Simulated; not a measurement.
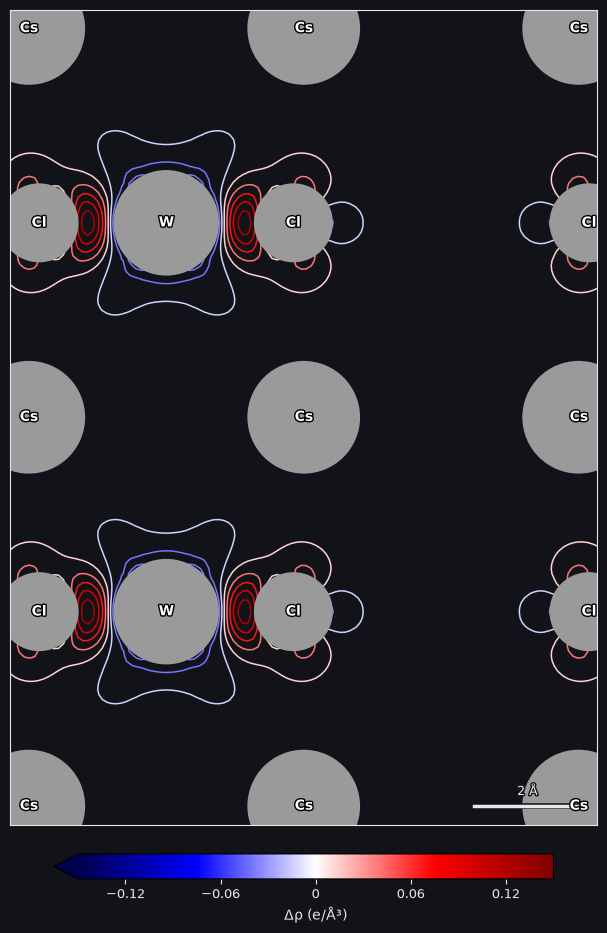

Figure. Cs2WCl6. Bonding charge density, ρ(crystal) − Σ ρ(neutral atoms): a map on the (110) plane of the conventional cell, with grey discs over the atomic cores. Cores are masked to 1.0 Å (Cs), 1.0 Å (W) and 0.7 Å (Cl).

Space group Fm-3m.

All numbers below come from DFT PBE, scalar-relativistic, plane waves, PAW.

In a PAW calculation such maps are meaningful between the atoms, not at the nuclei.

```
CELL_PARAMETERS angstrom
10.24500 0.00000 0.00000
0.00000 10.24500 0.00000
0.00000 0.00000 10.24500
ATOMIC_POSITIONS crystal
Cs 0.25000 0.25000 0.25000
Cs 0.75000 0.75000 0.25000
Cs 0.75000 0.25000 0.75000
Cs 0.25000 0.75000 0.75000
Cs 0.75000 0.25000 0.25000
Cs 0.25000 0.75000 0.25000
Cs 0.25000 0.25000 0.75000
Cs 0.75000 0.75000 0.75000
W 0.00000 0.00000 0.00000
W 0.50000 0.50000 0.00000
W 0.50000 0.00000 0.50000
W 0.00000 0.50000 0.50000
Cl 0.76880 0.00000 0.00000
Cl 0.26880 0.50000 0.00000
Cl 0.26880 0.00000 0.50000
Cl 0.76880 0.50000 0.50000
Cl 0.50000 0.26880 0.00000
Cl 0.00000 0.76880 0.00000
Cl 0.00000 0.26880 0.50000
Cl 0.50000 0.76880 0.50000
Cl 0.23120 0.00000 0.00000
Cl 0.73120 0.50000 0.00000
Cl 0.73120 0.00000 0.50000
Cl 0.23120 0.50000 0.50000
Cl 0.00000 0.23120 0.00000
Cl 0.50000 0.73120 0.00000
Cl 0.50000 0.23120 0.50000
Cl 0.00000 0.73120 0.50000
Cl 0.50000 0.00000 0.26880
Cl 0.00000 0.50000 0.26880
Cl 0.00000 0.00000 0.76880
Cl 0.50000 0.50000 0.76880
Cl 0.00000 0.00000 0.23120
Cl 0.50000 0.50000 0.23120
Cl 0.50000 0.00000 0.73120
Cl 0.00000 0.50000 0.73120
```

Read the map: where is density gained and where lost?

Answer. Cl–W (2.37 Å): Δρ is +0.07 e/Å³ at the midpoint (close to a masked core, so read it with care).
- Over the whole cell, outside the masked cores, the largest gain, 0.14 e/Å³, lies 0.8 Å from a chlorine nucleus, and the largest loss lies at the edge of the masked core of W.
- The rearranged charge, half the integral of |Δρ|, is about 0.16 e an atom.
- Bader charges: Cs +0.86, W +1.93 and Cl −0.61 e.

Run time: 60 s on 1 thread of Arm Neoverse V2, with other jobs on the host, peak memory 0.55 GiB.
